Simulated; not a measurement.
A series of calculations on CdSe and related structures

**1. Relaxation**

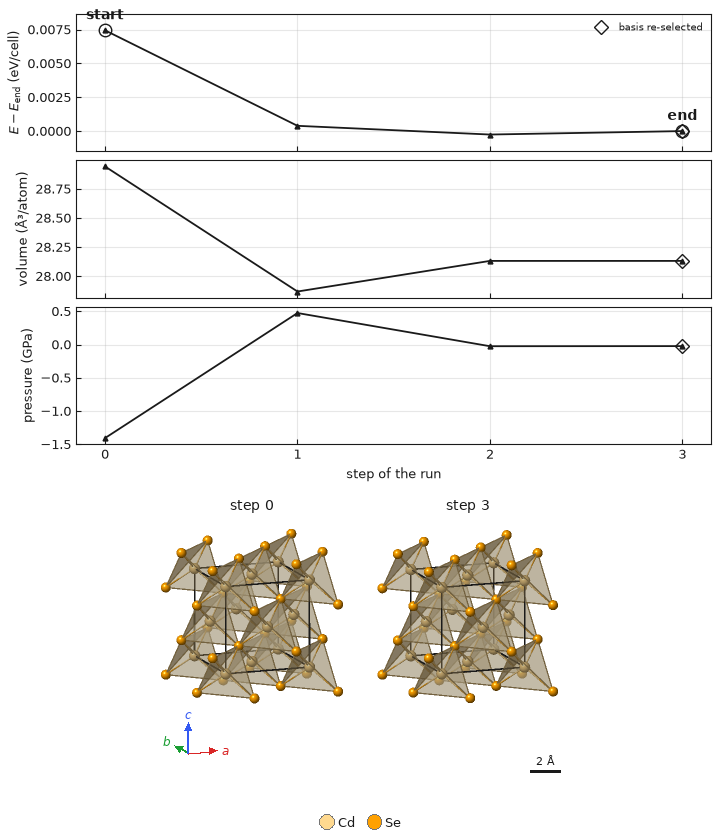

First and last geometry of a relaxation of crystalline CdSe (set up in F-43m), with the history of the run. The picture is a polyhedral view of the conventional cell (4 times the calculation's cell), seen slightly off an axis. Lengths and directions refer to the drawn axes.

Method: DFT PBEsol, scalar-relativistic, plane waves, PAW.

The input:
```yaml
crystal:
  lattice:
    - [0.0, 3.0702711986, 3.0702711986]
    - [3.0702711986, 0.0, 3.0702711986]
    - [3.0702711986, 3.0702711986, 0.0]
  atoms:
    - { symbol: Cd, position: [0.0, 0.0, 0.0] }
    - { symbol: Se, position: [0.75, 0.75, 0.75] }
basis:
  ecutwfc: 420
kpoints:
  mp_grid: { grid: [10, 10, 10] }
hamiltonian:
  xc: pbesol
scf:
  occupations: { method: gaussian, width: 0.02 }
output:
  forces: true
  stress: true
  eigenvalues: true
  write_density: true
  write_potential: true
  elf: true
  volumetric_format: npy
relax:
  adjacent_minimum: "off"
  f_tol: 0.005
  max_steps: 80
  cell: { stress_tol: 0.05 }
```

Run as
```bash
dft run input.yaml --threads 4 --pin off --max-ram 9216MiB --backend cpu --events-out ev --progress --plain --runs-dir out
```

### Read the history and describe the run.

It converged. Over 2 accepted moves (3 points after the start) the energy falls by 7.4 meV per cell of the calculation. All forces vanish by symmetry, so only the cell relaxes. Pressure: −1.41 GPa at the start and −0.02 GPa at the end. The SCF was repeated once at an unchanged geometry on a basis and grid sized afresh for the cell, which shifted the energy by 0.3 meV per cell of the calculation at most. The atoms keep their places relative to the cell (all moves are under 0.005 Å). The volume changes by −2.8 %, with a = b = c 6.141 → 6.083 Å (−0.9 %). Near-neighbour distances that change, for instance: Cd1–Se2 2.659 → 2.634 Å. The space group stays F-43m (No. 216).

```csv
step,"E − E(0), meV/atom","pressure, GPa","volume, Å³/atom",note
0,0.00,-1.41,28.942,
1,-3.53,0.47,27.868,
2,-3.85,-0.03,28.131,
3,-3.72,-0.02,28.131,"same geometry, new basis"
```

**2. Relaxation**

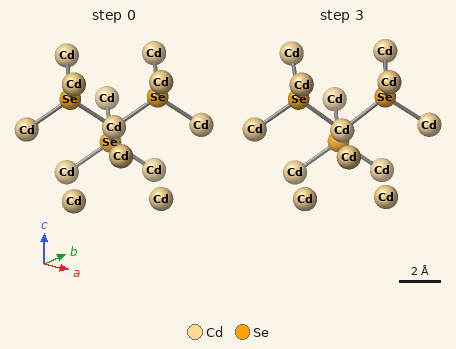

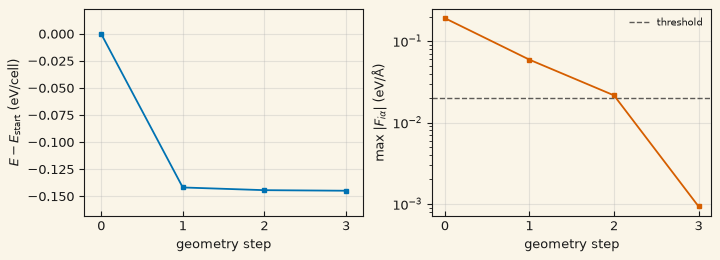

First and last geometry of a relaxation of a defect cell of composition Cd8Se7, with the history of the run. A ball-and-stick model of the atoms within 5.0 Å of the atom that moves most (axes of the conventional cell (4 times the calculation's cell) (origin shifted)), seen from a free direction. Lengths and directions refer to the drawn axes.

Case: Se vacancy, atoms relaxed.

All numbers below come from DFT PBEsol, scalar-relativistic, plane waves, PAW.

Input
```yaml
crystal:
  lattice:
    - [-6.0826191937, 6.0826191937, 0.0]
    - [0.0, 6.0826191937, -6.0826191937]
    - [-6.0826191937, 0.0, -6.0826191937]
  atoms:
    - { symbol: Cd, position: [0.0, 0.0, 0.5] }
    - { symbol: Cd, position: [0.0, 0.5, 0.5] }
    - { symbol: Cd, position: [0.0, 0.0, 0.0] }
    - { symbol: Cd, position: [0.0, 0.5, 0.0] }
    - { symbol: Cd, position: [0.5, 0.0, 0.5] }
    - { symbol: Cd, position: [0.5, 0.5, 0.5] }
    - { symbol: Cd, position: [0.5, 0.0, 0.0] }
    - { symbol: Cd, position: [0.5, 0.5, 0.0] }
    - { symbol: Se, position: [0.375, 0.375, 0.375] }
    - { symbol: Se, position: [0.375, 0.875, 0.875] }
    - { symbol: Se, position: [0.375, 0.375, 0.875] }
    - { symbol: Se, position: [0.875, 0.875, 0.375] }
    - { symbol: Se, position: [0.875, 0.375, 0.375] }
    - { symbol: Se, position: [0.875, 0.875, 0.875] }
    - { symbol: Se, position: [0.875, 0.375, 0.875] }
basis:
  ecutwfc: 420
kpoints:
  mp_grid: { grid: [4, 4, 4] }
hamiltonian:
  xc: pbesol
scf:
  occupations: { method: gaussian, width: 0.05 }
output:
  forces: true
  stress: true
  eigenvalues: true
  write_density: true
  write_potential: true
  elf: true
  volumetric_format: npy
relax:
  adjacent_minimum: "off"
  f_tol: 0.02
  max_steps: 50
```

Launched with:
```bash
dft run input.yaml --threads 4 --pin off --max-ram 9216MiB --backend cpu --events-out ev --progress --plain --runs-dir out
```

### Read the history and describe the run.

It converged. Over 3 geometry steps the energy falls by 0.145 eV per cell of the calculation. Largest force component: 0.19 eV/Å at the start, 0.00093 eV/Å at the end. The largest moves, 0.19 Å, are those of Cd1, Cd5, Cd6 and Cd7. Cd6 goes along [1 −1 −1]. Largest moves by element: Cd 0.19 Å, Se 0.02 Å. The cell stays as it was. Among the contacts that change: Cd1–Se13 2.634 → 2.691 Å, Cd2–Se13 2.634 → 2.643 Å. Bond angles that change, for instance: Cd6–Se11–Cd7 109.5° → 117.9°, Se9–Cd6–Se11 109.5° → 105.0°.

**3. Vacancy jump**

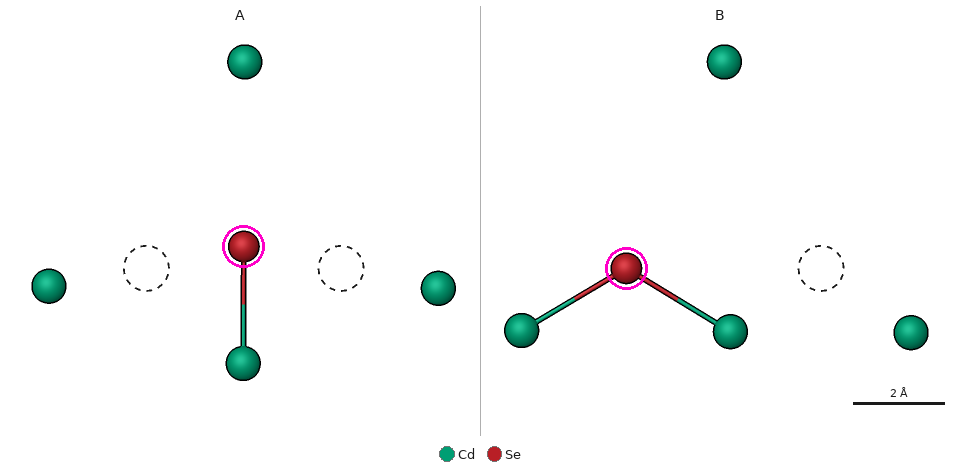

A vacancy jump of selenium in CdSe (F-43m phase), in a neutral cell with 15 atoms, whose images lie 8.6 Å apart. One frame is the relaxed vacancy; in the other the neighbouring Se atom (ringed) was set half-way along its jump of 4.30 Å and all atoms were relaxed in the symmetry of that start. Dashed circles mark empty sites. A ball-and-stick model of the slice 3.8 Å thick through the jump, out to 5.0 Å from its middle, seen across the jump.

These are results of DFT PBEsol, scalar-relativistic, plane waves, PAW, not measurements. Set-up: plane-wave cutoff 420 eV; k-point mesh 4 × 4 × 4; occupations gaussian; smearing width 0.05 eV; no spin polarisation; atoms relaxed in a fixed cell; force threshold 0.02 eV/Å.

Question: Which frame is the half-way one, and how far apart are the two in energy?

Answer: Frame A is the half-way start after relaxation. It lies 0.73 eV above the relaxed vacancy. The atom stays half-way, bowed 0.47 Å off the straight line. The symmetry of the start was kept and can hold it there, so for a path with one hump at the middle this is the barrier or an upper bound to it. There it has 5 Cd as nearest neighbours, the closest at 2.59 Å. The gap on the mesh is 0.26 eV with the relaxed vacancy and 0.13 eV half-way.

Cost: of two of the runs behind this (PBEsol relaxation; inputs of 15 atoms), the shorter took 20 s of wall time and the longer 2.1 min, on 4 threads of AMD EPYC 9B45 (Zen 5). The hosts were shared with other jobs. The program was a development build.
